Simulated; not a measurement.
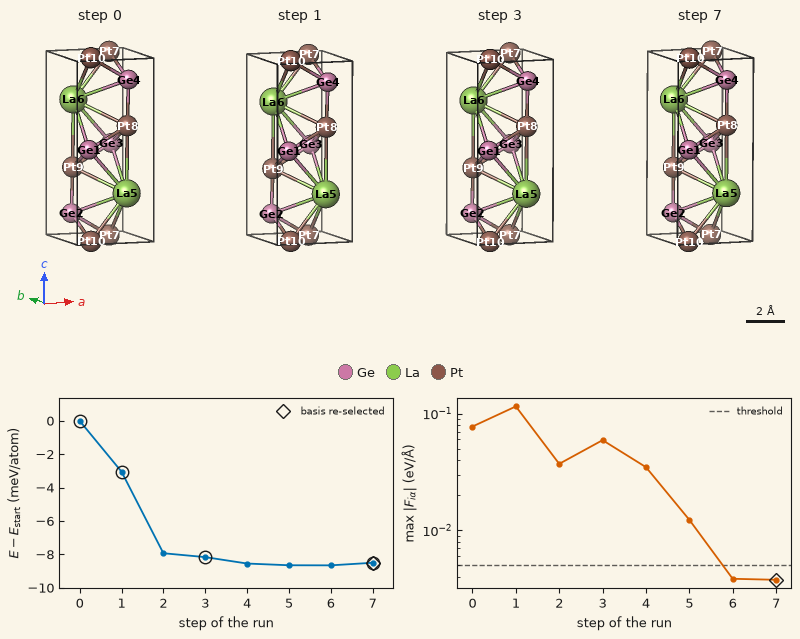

Frames of a relaxation of crystalline LaGe2Pt2 (set up in P2_1/m), marked on the history of the run. A ball-and-stick model of the cell of the calculation, seen slightly off an axis.

The calculation used DFT PBEsol, scalar-relativistic, plane waves, PAW. Set-up: plane-wave cutoff 420 eV; k-point mesh 8 × 8 × 4; occupations gaussian; smearing width 0.05 eV; no spin polarisation; cell and atoms relaxed; force threshold 0.005 eV/Å; at most 80 steps.

Q: What happens along the run?

A: Over 6 accepted moves (7 points after the start) the energy falls by 8.5 meV per atom. Largest force component: 0.077 eV/Å at the start, 0.0038 eV/Å at the end. The pressure goes from −3.99 to 0.00 GPa. At 1 point the geometry stayed and the basis and grid were re-selected for the new cell (energy shift of 0.2 meV per atom at most each time). The largest moves relative to the cell, 0.13 Å, are those of Pt7 and Pt10. Pt7 goes along +a. Largest moves by element: Pt 0.13 Å, Ge 0.10 Å, La 0.01 Å. The drawn cell changes as follows: a 4.448 → 4.371 Å (−1.7 %), b 4.434 → 4.371 Å (−1.4 %), c 9.986 → 9.975 Å (−0.1 %), β 90.7° → 90.0°; the volume changes by −3.2 %. Among the contacts that change: La5–Pt10 3.485 → 3.346 Å, Ge2–La5 3.432 → 3.331 Å, La5–Pt10 (another image) 3.252 → 3.341 Å, La5–Pt9 3.392 → 3.325 Å. The space group (tolerance 0.01 Å) goes from P2_1/m (No. 11) to P4/nmm (No. 129). Cost: 4.1 min on 8 threads of Arm Neoverse N1, on a shared host, peak memory 1.8 GiB. From step 0 to 1: Pt atoms move most (0.02 Å), volume −5.3 %, energy −3.0 meV per atom. From step 1 to 3: Pt atoms move most (0.05 Å), volume +2.3 %, energy −5.1 meV per atom. From step 3 to 7: Pt atoms move most (0.08 Å), volume −0.1 %, energy −0.3 meV per atom.
